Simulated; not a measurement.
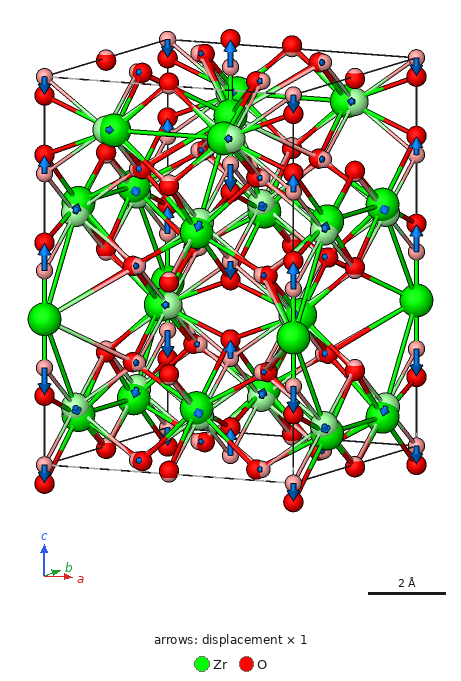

This is a relaxation of a defect cell of composition Zr7O16 (started half-way along a vacancy jump, in the symmetry of that start). The starting structure is drawn faded, the final one solid; blue arrows show the displacements, at their true length.

A ball-and-stick model of the conventional cell (2 times the calculation's cell) (origin shifted), seen slightly off an axis. Lengths and directions refer to the drawn axes.

Computed with DFT PBE, scalar-relativistic, plane waves, PAW.

Input file:
```yaml
crystal:
  lattice:
    - [0.0, 5.1157963933, -5.1157963933]
    - [-5.1157963933, 0.0, -5.1157963933]
    - [-5.1157963933, 5.1157963933, 0.0]
  atoms:
    - { symbol: Zr, position: [0.25, 0.5, 0.0] }
    - { symbol: Zr, position: [0.0, 0.0, 0.0] }
    - { symbol: Zr, position: [0.5, 0.0, 0.0] }
    - { symbol: Zr, position: [0.0, 0.5, 0.5] }
    - { symbol: Zr, position: [0.5, 0.5, 0.5] }
    - { symbol: Zr, position: [0.0, 0.0, 0.5] }
    - { symbol: Zr, position: [0.5, 0.0, 0.5] }
    - { symbol: O, position: [0.625, 0.125, 0.125] }
    - { symbol: O, position: [0.125, 0.125, 0.125] }
    - { symbol: O, position: [0.625, 0.625, 0.125] }
    - { symbol: O, position: [0.125, 0.625, 0.125] }
    - { symbol: O, position: [0.625, 0.125, 0.625] }
    - { symbol: O, position: [0.125, 0.125, 0.625] }
    - { symbol: O, position: [0.625, 0.625, 0.625] }
    - { symbol: O, position: [0.125, 0.625, 0.625] }
    - { symbol: O, position: [0.875, 0.375, 0.375] }
    - { symbol: O, position: [0.375, 0.375, 0.375] }
    - { symbol: O, position: [0.875, 0.875, 0.375] }
    - { symbol: O, position: [0.375, 0.875, 0.375] }
    - { symbol: O, position: [0.875, 0.375, 0.875] }
    - { symbol: O, position: [0.375, 0.375, 0.875] }
    - { symbol: O, position: [0.875, 0.875, 0.875] }
    - { symbol: O, position: [0.375, 0.875, 0.875] }
basis:
  ecutwfc: 420
kpoints:
  mp_grid: { grid: [4, 4, 4] }
hamiltonian:
  xc: pbe
scf:
  occupations: { method: gaussian, width: 0.05 }
output:
  forces: true
  stress: true
  eigenvalues: true
  write_density: true
  write_potential: true
  elf: true
  volumetric_format: npy
relax:
  adjacent_minimum: "off"
  f_tol: 0.02
  max_steps: 60
  escape_saddle: false
```

Launched with:
```bash
dft run input.yaml --threads 4 --pin off --max-ram 9216MiB --backend cpu --events-out ev --progress --plain --runs-dir out
```

Q: Atoms of which element are displaced furthest, and by how much?

A: Oxygen: up to 0.74 Å, against 0.30 Å for zirconium.

Q: What did the optimiser do to the structure, and how much energy did it gain?

A: The largest moves, 0.74 Å, are those of O11 and O21. O11 goes along +c. By element the largest moves are O 0.74 Å, Zr 0.30 Å. The cell doesn't change. Near-neighbour distances that change, for instance: O12–O18 2.558 → 1.564 Å, Zr1–O11 1.279 → 2.017 Å, Zr6–Zr7 3.617 → 3.180 Å, Zr2–Zr4 3.617 → 3.251 Å. Bond angles that change, for instance: Zr6–O12–Zr7 109.5° → 137.8°, Zr3–O21–Zr5 109.5° → 137.2°, Zr1–O21–Zr3 125.3° → 111.4°. Over 11 accepted moves (12 points after the start) the energy falls by 28.083 eV per cell of the calculation. Largest force component: 57 eV/Å at the start, 0.0088 eV/Å at the end. The line search rejected the trial step at point 10 of the run, counted from 0.

Limits of the set-up: the periodic images lie only 7.2 Å apart, so the values are limited by the cell's size.

Run time: the PBE relaxation behind this (23 atoms in its input) took 3.5 min of wall time on 4 threads of Arm Neoverse V2, with a peak memory of 1.2 GiB. The host was shared, so the time is rough. The program was a development build.
